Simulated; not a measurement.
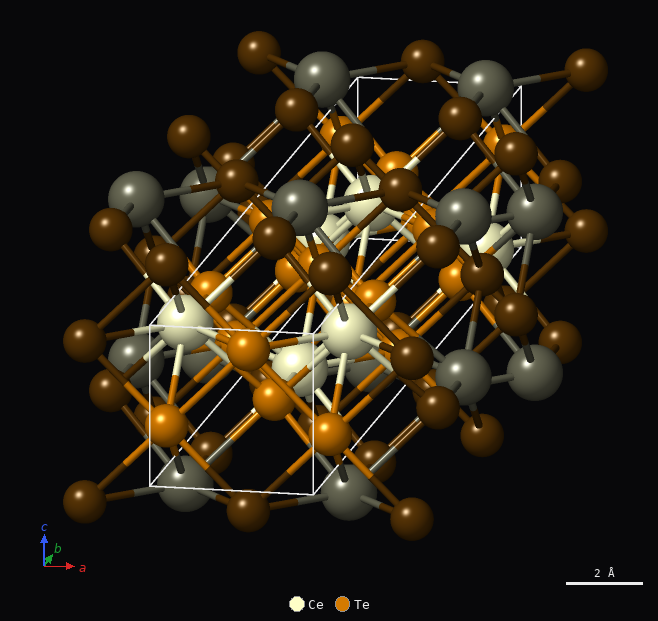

Ball-and-stick representation of a periodic structure, projected slightly off an axis. The conventional unit cell is drawn as a box. Atoms just outside the outline that bond to atoms inside are added, in fainter colours.

CeTe$_{3}$, space group Cmcm (No. 63), a = 4.439 Å, b = 26.834 Å, c = 4.413 Å, α = 90.00°, β = 90.00°, γ = 90.00°. It goes back to a structure as deposited in the Crystallography Open Database. Earlier steps of the study may have refined or changed the cell and positions. The program was used for an electronic-structure calculation on it.

This one geometry was computed with an electronic-structure code (DFT, plane waves, PAW) at three levels of theory: PBE, PBEsol and LDA.

**Which level gives the highest pressure at this volume, and what does that say about its equilibrium volume?**

Highest: PBE (0.0 GPa), which points to the largest equilibrium volume. Lowest, with the smallest volume: LDA (-3.8 GPa). Levels within 0.5 GPa of each other can't be told apart.

**How does the band gap change with the level of theory?**

All levels give a metal.

**Collect the results in a table.**

| level | cutoff (eV) | k-mesh of the run's cell | gap (eV) | pressure (GPa) |
| --- | --- | --- | --- | --- |
| PBE | 420 | 6×8×8 | metal | 0.0 |
| PBEsol | 420 | 6×8×8 | metal | -2.6 |
| LDA | 420 | 6×8×8 | metal | -3.8 |

Gaps are taken on the k-mesh or band path of each run.

Wall times with 8 atoms in the input: PBEsol single point, 29 s; LDA single point, 30 s; PBE single point, 2.8 min. They ran on 4 threads of Intel Xeon Platinum 8375C (Ice Lake). Launch command: `dft run input.yaml --threads 4 --pin off --max-ram 8192MiB --backend cpu --events-out ev --progress --plain --runs-dir out`. Each time covers all that its run computed. The hosts were shared, and the program was a development build.
